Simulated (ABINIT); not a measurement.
**WS$_{2}$: geometry relaxation (part 1 of 4)**

WS$_{2}$ (3 atoms in the cell), computed with Kohn-Sham DFT of a periodic cell, LDA, PseudoDojo NC SR LDA v0.4.1 standard, no spin polarisation (ABINIT 10.8.3).

The structure derives from a Materials Project entry.

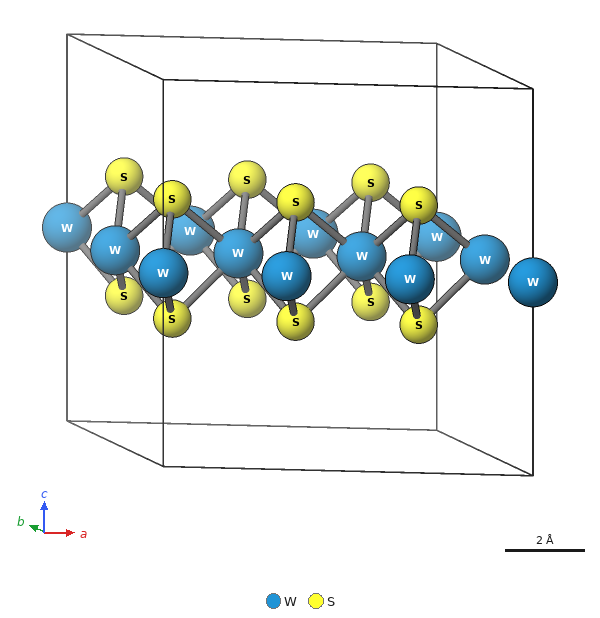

Figure 1. The starting structure (ball-and-stick view of the 3 × 2 repeat of the cell, with the vacuum cut short, seen slightly off an axis). An atom can appear more than once, as a periodic image. Near neighbours in the periodic cell (some may lie outside the picture): W has 6 S at 2.41 Å; S has 3 W at 2.41 Å.

## Results in brief

| quantity | value |
| --- | --- |
| outcome | converged |
| space group (tolerance 0.01 Å) | P-6m2 (187) |
| electrons treated | 26 |
| free energy | −2670.5152 eV |
| Fermi energy | 0.450 eV |
| gap on the k-point mesh | 2.33 eV |
| pressure | 0.00 GPa |
| final volume | 143.22 Å³ |
| largest force (length of the vector) at the end | under 0.001 eV/Å |
| final cell | a = 3.124 Å, b = 3.124 Å, c = 16.950 Å, α = 90.00°, β = 90.00°, γ = 120.00° |
| hardware | 4 threads of AMD EPYC (Zen 5), 16 GiB of memory available, shared host |
| wall time | 4.2 min (CPU time 17 min) |
| peak memory | 0.56 GiB |

Spin–orbit coupling is left out, which matters for W.

## Input file
```
# Pseudopotentials
pp_dirpath "./"
pseudos "W.upf, S.upf"

# Structure
acell 3.1835163552 3.1835163551 16.95057789 Angstrom
rprim
     1.0000000000     0.0000000000     0.0000000000
    -0.5000000000     0.8660254038     0.0000000000
     0.0000000000     0.0000000000     1.0000000000
ntypat 2
znucl 74 16
natom 3
typat 1 2 2
chkprim 0
chksymtnons 0
tolsym 1.0e-6
xred
            0.0            0.0            0.0
            1/3            2/3   0.0920005100
            1/3            2/3   0.9079994900

# Plane-wave basis
ecut 35.0
ecutsm 0.5

# k points
kptopt 1
ngkpt 8 8 2
nshiftk 1
shiftk 0.0 0.0 0.0

# Exchange and correlation
ixc 7

# Bands and occupations
nband 17
occopt 3
tsmear 0.05 eV

# SCF cycle
nstep 80
tolvrs 1.0e-12

# Output
iomode 3
prteig 0
prtebands 0
prtwf 0
prtden 0

# Relaxation
ionmov 2
optcell 2
ntime 50
tolmxf 2.0e-5
dilatmx 1.08
```

Launch command:
```bash
mpirun --bind-to none -np 4 abinit run.abi > log 2>&1
```

## Log
```
.Version 10.8.3 of ABINIT
 Symmetries : space group P-6 m 2 (#187); Bravais hP (primitive hexag.)
================================================================================
 Values of the parameters that define the memory need of the present run
     intxc =       0    ionmov =       2      iscf =       7    lmnmax =       8
     lnmax =       8     mgfft =     192  mpssoang =       4    mqgrid =    9214
     natom =       3  nloc_mem =       1    nspden =       1   nspinor =       1
    nsppol =       1      nsym =      12    n1xccc =    2501    ntypat =       2
    occopt =       3   xclevel =       1
       mpw =       12562          nfft =      248832          nkpt =          20
================================================================================
================================================================================

--------------------------------------------------------------------------------
------------- Echo of variables that govern the present computation ------------
--------------------------------------------------------------------------------
 -outvars: echo values of preprocessed input variables --------
            acell      6.0159740287E+00  6.0159740285E+00  3.2031949888E+01 Bohr
              amu      1.83850000E+02  3.20660000E+01
          chkprim           0
      chksymtnons           0
          dilatmx      1.08000000E+00
             ecut      3.50000000E+01 Hartree
           ecutsm      5.00000000E-01 Hartree
           ionmov           2
              ixc           7
         kptrlatt        8    0    0      0    8    0      0    0    2
          kptrlen      4.81277922E+01
            natom           3
            nband          17
            ngfft          36      36     192
             nkpt          20
            nstep          80
             nsym          12
            ntime          50
           ntypat           2
           occopt           3
          optcell           2
           prtden           0
        prtebands           0
           prteig           0
            prtwf           0
            rprim      1.0000000000E+00  0.0000000000E+00  0.0000000000E+00
                      -5.0000000000E-01  8.6602540380E-01  0.0000000000E+00
                       0.0000000000E+00  0.0000000000E+00  1.0000000000E+00
          spgroup         187
           tolmxf      2.00000000E-05
           tolsym      1.00000000E-06
           tolvrs      1.00000000E-12
           tsmear      1.83746611E-03 Hartree
            typat      1  2  2
           xangst      0.0000000000E+00  0.0000000000E+00  0.0000000000E+00
                       3.3333392411E-11  1.8380040246E+00  1.5594618107E+00
                       3.3333392411E-11  1.8380040246E+00  1.5391116079E+01
            xcart      0.0000000000E+00  0.0000000000E+00  0.0000000000E+00
                       6.2990982505E-11  3.4733242248E+00  2.9469557260E+00
                       6.2990982505E-11  3.4733242248E+00  2.9084994162E+01
             xred      0.0000000000E+00  0.0000000000E+00  0.0000000000E+00
                       3.3333333333E-01  6.6666666667E-01  9.2000510000E-02
                       3.3333333333E-01  6.6666666667E-01  9.0799949000E-01
            znucl       74.00000   16.00000

================================================================================

 chkinp: Checking input parameters for consistency.

================================================================================
== DATASET  1 ==================================================================

--- !DatasetInfo
iteration_state: {dtset: 1, }
dimensions: {natom: 3, nkpt: 20, mband: 17, nsppol: 1, nspinor: 1, nspden: 1, mpw: 12562, }
cutoff_energies: {ecut:  35.0, pawecutdg:  -1.0, }
electrons: {nelect:   2.60000000E+01, charge:   0.00000000E+00, occopt:   3.00000000E+00, tsmear:   1.83746611E-03, }
meta: {optdriver: 0, ionmov: 2, optcell: 2, iscf: 7, paral_kgb: 0, }
...

 Exchange-correlation functional for the present dataset will be:
  LDA: Perdew-Wang 92 LSD fit to Ceperley-Alder data - ixc=7
  J.P.Perdew and Y.Wang, PRB 45, 13244 (1992)

 Real(R)+Recip(G) space primitive vectors, cartesian coordinates (Bohr,Bohr^-1):
 R(1)=  6.0159740  0.0000000  0.0000000  G(1)=  0.1662241  0.0959695  0.0000000
 R(2)= -3.0079870  5.2099863  0.0000000  G(2)=  0.0000000  0.1919391  0.0000000
 R(3)=  0.0000000  0.0000000 32.0319499  G(3)=  0.0000000  0.0000000  0.0312188
 Unit cell volume ucvol=  1.0039820E+03 bohr^3
 Angles (23,13,12)=  9.00000000E+01  9.00000000E+01  1.20000000E+02 degrees

 getcut: wavevector=  0.0000  0.0000  0.0000  ngfft=  36  36 192
         ecut(hartree)=     40.824   => boxcut(ratio)=   2.08053

--- Pseudopotential description ------------------------------------------------
- pspini: atom type   1  psp file is ./W.upf
  74.00000  14.00000  180309                  znucl, zion, pspdat
12 -1012 3 -1 1380                            pspcod,pspxc,lmax,lloc,mmax
     nproj     2     2     2     2

- pspini: atom type   2  psp file is ./S.upf
  16.00000   6.00000  180309                  znucl, zion, pspdat
12 -1012 2 -1 1132                            pspcod,pspxc,lmax,lloc,mmax
     nproj     2     2     2     0

   7.42794390E+02                                ecore*ucvol(ha*bohr**3)
--------------------------------------------------------------------------------

================================================================================

=== [ionmov= 2] Broyden-Fletcher-Goldfarb-Shanno method (forces)
================================================================================

--- Iteration: ( 1/50) Internal Cycle: (1/1)
--------------------------------------------------------------------------------

---SELF-CONSISTENT-FIELD CONVERGENCE--------------------------------------------

--- !BeginCycle
iteration_state: {dtset: 1, itime: 1, icycle: 1, }
solver: {iscf: 7, nstep: 80, nline: 4, wfoptalg: 0, }
tolerances: {tolvrs: 1.00E-12, }
...

     iter   Etot(hartree)      deltaE(h)  residm     vres2
 ETOT  1  -98.028118977642    -9.803E+01 6.065E-02 2.536E+02
 ETOT  2  -97.983223737969     4.490E-02 4.840E-02 3.983E+03
 ETOT  3  -98.133239587665    -1.500E-01 6.790E-03 3.514E+02
 ETOT  4  -98.137107508501    -3.868E-03 1.546E-02 1.454E+02
 ETOT  5  -98.137825546404    -7.180E-04 1.992E-03 6.164E+01
 ETOT  6  -98.137846786351    -2.124E-05 3.834E-03 4.843E+01
 ETOT  7  -98.137940750722    -9.396E-05 4.216E-04 2.444E+01
 ETOT  8  -98.137951020495    -1.027E-05 5.702E-04 1.561E+01
 ETOT  9  -98.137954364881    -3.344E-06 1.513E-04 8.807E+00
 ETOT 10  -98.137956630954    -2.266E-06 2.752E-04 4.640E+00
 ETOT 11  -98.137957340623    -7.097E-07 1.573E-04 9.981E-01
 ETOT 12  -98.137958089520    -7.489E-07 2.322E-04 2.338E-02
 ETOT 13  -98.137958113226    -2.371E-08 1.379E-04 2.292E-04
 ETOT 14  -98.137958114062    -8.356E-10 1.824E-04 5.995E-05
 ETOT 15  -98.137958115134    -1.072E-09 1.058E-04 4.794E-06
 ETOT 16  -98.137958115278    -1.443E-10 1.951E-04 6.632E-08
 ETOT 17  -98.137958115250     2.801E-11 9.917E-05 8.340E-08
 ETOT 18  -98.137958115242     8.711E-12 3.199E-04 8.467E-09
 ETOT 19  -98.137958115280    -3.804E-11 1.155E-04 1.748E-10
 ETOT 20  -98.137958115267     1.300E-11 3.626E-04 2.983E-10
 ETOT 21  -98.137958115275    -8.683E-12 9.577E-05 3.657E-10
 ETOT 22  -98.137958115257     1.829E-11 2.901E-04 2.640E-10
 ETOT 23  -98.137958115261    -3.965E-12 5.826E-05 5.148E-11
 ETOT 24  -98.137958115249     1.161E-11 1.769E-04 1.290E-12
 ETOT 25  -98.137958115267    -1.742E-11 3.104E-05 1.308E-14

 At SCF step   25       vres2   =  1.31E-14 < tolvrs=  1.00E-12 =>converged.

 Cartesian components of stress tensor (hartree/bohr^3)
  sigma(1 1)=  8.61566865E-05  sigma(3 2)=  0.00000000E+00
  sigma(2 2)=  8.61566865E-05  sigma(3 1)=  0.00000000E+00
  sigma(3 3)=  4.94941469E-05  sigma(2 1)= -1.49268368E-14

--- !ResultsGS
iteration_state: {dtset: 1, itime: 1, icycle: 1, }
comment   : Summary of ground state results
lattice_vectors:
- [  6.0159740,   0.0000000,   0.0000000, ]
- [ -3.0079870,   5.2099863,   0.0000000, ]
- [  0.0000000,   0.0000000,  32.0319499, ]
lattice_lengths: [   6.01597,    6.01597,   32.03195, ]
lattice_angles: [ 90.000,  90.000, 120.000, ] # degrees, (23, 13, 12)
lattice_volume:   1.0039820E+03
convergence: {deltae: -1.742E-11, res2:  1.308E-14, residm:  3.104E-05, diffor: null, }
etotal    :  -9.81379581E+01
entropy   :   0.00000000E+00
fermie    :   8.65625407E-03
cartesian_stress_tensor: # hartree/bohr^3
- [  8.61566865E-05,  -1.49268368E-14,   0.00000000E+00, ]
- [ -1.49268368E-14,   8.61566865E-05,   0.00000000E+00, ]
- [  0.00000000E+00,   0.00000000E+00,   4.94941469E-05, ]
pressure_GPa:  -2.1753E+00
xred      :
- [  0.0000E+00,   0.0000E+00,   0.0000E+00,  W]
- [  3.3333E-01,   6.6667E-01,   9.2001E-02,  S]
- [  3.3333E-01,   6.6667E-01,   9.0800E-01,  S]
cartesian_forces: # hartree/bohr
- [ -5.22179686E-29,   3.01480582E-29,  -0.00000000E+00, ]
- [  8.20568077E-29,  -4.73755200E-29,  -8.43318287E-03, ]
- [ -2.98388392E-29,   1.72274618E-29,   8.43318287E-03, ]
force_length_stats: {min:   6.02961164E-29, max:   8.43318287E-03, mean:   5.62212192E-03, }
...

 Integrated electronic density in atomic spheres:
 ------------------------------------------------
 Atom  Sphere_radius  Integrated_density
    1        2.00000         10.18130924
    2        2.00000          3.95065029
    3        2.00000          3.95065029

---OUTPUT-----------------------------------------------------------------------

 Cartesian coordinates (xcart) [bohr]
  0.00000000000000E+00  0.00000000000000E+00  0.00000000000000E+00
  6.29909825046177E-11  3.47332422484729E+00  2.94695572598748E+00
  6.29909825046177E-11  3.47332422484729E+00  2.90849941619803E+01
 Reduced coordinates (xred)
  0.00000000000000E+00  0.00000000000000E+00  0.00000000000000E+00
  3.33333333333333E-01  6.66666666666667E-01  9.20005100000000E-02
  3.33333333333333E-01  6.66666666666667E-01  9.07999490000000E-01
 Cartesian forces (fcart) [Ha/bohr]; max,rms= 8.43318E-03 3.97544E-03 (free atoms)
 -5.22179685623532E-29  3.01480582073623E-29 -0.00000000000000E+00
  8.20568077408408E-29 -4.73755200401408E-29 -8.43318287328967E-03
 -2.98388391784876E-29  1.72274618327785E-29  8.43318287328967E-03
 Gradient of E wrt nuclear positions in reduced coordinates (gred)
  3.14141942701345E-28 -3.14141942701345E-28 -0.00000000000000E+00
 -4.93651624244971E-28  4.93651624244971E-28  2.70131291193283E-01
  1.79509681543626E-28 -1.79509681543626E-28 -2.70131291193283E-01
 Scale of Primitive Cell (acell) [bohr]
  6.01597402867616E+00  6.01597402848719E+00  3.20319498879678E+01
 Real space primitive translations (rprimd) [bohr]
  6.01597402867616E+00  0.00000000000000E+00  0.00000000000000E+00
 -3.00798701424359E+00  5.20998633727093E+00  0.00000000000000E+00
  0.00000000000000E+00  0.00000000000000E+00  3.20319498879678E+01
 Unitary Cell Volume (ucvol) [Bohr^3]=  1.00398196972421E+03
 Angles (23,13,12)= [degrees]
  9.00000000000000E+01  9.00000000000000E+01  1.19999999999554E+02
 Lengths [Bohr]
  6.01597402867616E+00  6.01597402856826E+00  3.20319498879678E+01
 Stress tensor in cartesian coordinates (strten) [Ha/bohr^3]
  8.61566864993780E-05 -1.49268368315585E-14  0.00000000000000E+00
 -1.49268368315585E-14  8.61566865215072E-05  0.00000000000000E+00
  0.00000000000000E+00  0.00000000000000E+00  4.94941469440526E-05
 Total energy (etotal) [Ha]= -9.81379581152668E+01

--- Iteration: ( 2/50) Internal Cycle: (1/1)
--------------------------------------------------------------------------------

---SELF-CONSISTENT-FIELD CONVERGENCE--------------------------------------------

--- !BeginCycle
iteration_state: {dtset: 1, itime: 2, icycle: 1, }
solver: {iscf: 7, nstep: 80, nline: 4, wfoptalg: 0, }
tolerances: {tolvrs: 1.00E-12, }
...

     iter   Etot(hartree)      deltaE(h)  residm     vres2
 ETOT  1  -98.050840992658    -9.805E+01 3.947E+00 7.043E+03
 ETOT  2  -98.086250513597    -3.541E-02 5.570E-04 1.119E+03
 ETOT  3  -98.131773640658    -4.552E-02 1.227E-03 2.029E+03
 ETOT  4  -98.136173005523    -4.399E-03 3.364E-05 1.412E+03
 ETOT  5  -98.137699219756    -1.526E-03 8.394E-06 9.201E+02
 ETOT  6  -98.138232713965    -5.335E-04 8.197E-06 5.457E+02
 ETOT  7  -98.138382106197    -1.494E-04 2.307E-06 2.818E+02
 ETOT  8  -98.138507427569    -1.253E-04 1.983E-06 9.112E+01
 ETOT  9  -98.138526763440    -1.934E-05 2.504E-06 1.789E+01
 ETOT 10  -98.138530016391    -3.253E-06 4.589E-07 1.693E+00
 ETOT 11  -98.138530570878    -5.545E-07 1.537E-06 2.361E-02
 ETOT 12  -98.138530817288    -2.464E-07 2.361E-07 4.088E-03
 ETOT 13  -98.138530865278    -4.799E-08 8.689E-07 3.586E-04
 ETOT 14  -98.138530869642    -4.364E-09 1.341E-07 9.015E-06
 ETOT 15  -98.138530870195    -5.539E-10 4.961E-07 2.160E-05
 ETOT 16  -98.138530870268    -7.265E-11 7.788E-08 9.407E-06
 ETOT 17  -98.138530870311    -4.245E-11 2.921E-07 7.169E-06
 ETOT 18  -98.138530870333    -2.261E-11 4.604E-08 4.028E-06
 ETOT 19  -98.138530870299     3.450E-11 1.709E-07 1.836E-06
 ETOT 20  -98.138530870323    -2.412E-11 2.720E-08 6.969E-07
 ETOT 21  -98.138530870307     1.573E-11 1.002E-07 9.419E-08
 ETOT 22  -98.138530870316    -8.740E-12 1.613E-08 4.207E-09
 ETOT 23  -98.138530870304     1.212E-11 5.877E-08 7.356E-11
 ETOT 24  -98.138530870322    -1.785E-11 9.579E-09 6.772E-13

 At SCF step   24       vres2   =  6.77E-13 < tolvrs=  1.00E-12 =>converged.

 Cartesian components of stress tensor (hartree/bohr^3)
  sigma(1 1)=  6.97995811E-05  sigma(3 2)=  0.00000000E+00
  sigma(2 2)=  6.97995811E-05  sigma(3 1)=  0.00000000E+00
  sigma(3 3)=  2.77538347E-05  sigma(2 1)= -1.48095231E-14
```
